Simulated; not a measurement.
System: BaMg₂P₂, space group P-3m1 (No. 164).

Starting cell:
```yaml
crystal:
  lattice:
    - [4.37428, 0.00000, 0.00000]
    - [-2.18714, 3.78824, 0.00000]
    - [0.00000, 0.00000, 7.62669]
  atoms:
    - { symbol: Ba, position: [0.00000, 0.00000, 0.00000] }
    - { symbol: Mg, position: [0.66667, 0.33333, 0.37814] }
    - { symbol: Mg, position: [0.33333, 0.66667, 0.62186] }
    - { symbol: P, position: [0.66667, 0.33333, 0.72125] }
    - { symbol: P, position: [0.33333, 0.66667, 0.27875] }
```

Displacement pattern for amplitude 1 (x, y, z for each atom, in the order of the cell):
```
atom      x     y     z
 Ba1   0.75  0.00  0.00
 Mg2  -1.00  0.00  0.00
 Mg3  -1.00  0.00  0.00
  P4  -0.89  0.00  0.00
  P5  -0.89  0.00  0.00
```

Method: a normal mode of the cell frozen into a crystal at growing amplitude, by plane-wave density functional theory with PAW datasets, free energies less that of the undisturbed cell; scalar-relativistic. Level: LDA, no spin polarisation.

```tsv
setting	value
wave cutoff	420 eV
k mesh	9×9×4
occupations	Gaussian
smearing width	0.05 eV
k shift	(0, 0, 0) (mesh steps)
start	as given
```

The points at mode amplitude −0.225, −0.075, 0.15 and 0.3 follow from computed ones by symmetry.

Describe the result: the energy change against mode amplitude. The mode amplitude takes the values −0.3000, −0.2250, −0.1500, −0.0750, 0.0000, 0.0750, 0.1500, 0.1875, 0.2250, 0.2625, 0.3000 Å.

The energy rises on both sides of the starting structure, which is therefore the lowest of these points. The energy change is 266.9 meV/cell at mode amplitude −0.3000 Å and 266.9 meV/cell at 0.3000 Å; the lowest computed point is at mode amplitude 0.0000 Å (0.0 meV/cell), in a single well. The harmonic force constant k (E = k x²/2 near the start) is 5.47 eV/Å². The phonon wavenumber is 92.1 cm⁻¹.

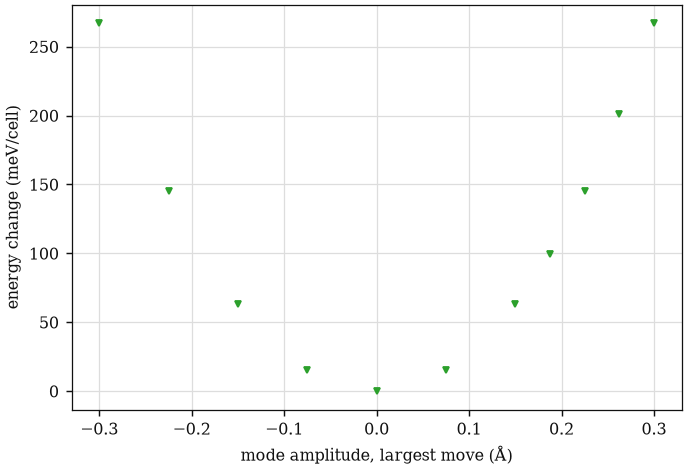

Note: odd k mesh can miss points on the zone edge; reference crystal is not relaxed.

Cost: 7 of the runs behind this (LDA single point; inputs of 5 atoms) took 6.9 to 19 s of wall time each (median 12 s), on 1 to 2 threads (processor not recorded). Launch command of the longest: `dft run input.yaml --threads 2 --pin off --max-ram 2560MiB --backend cpu --events-out ev --progress --plain --runs-dir out`. The program was a development build.
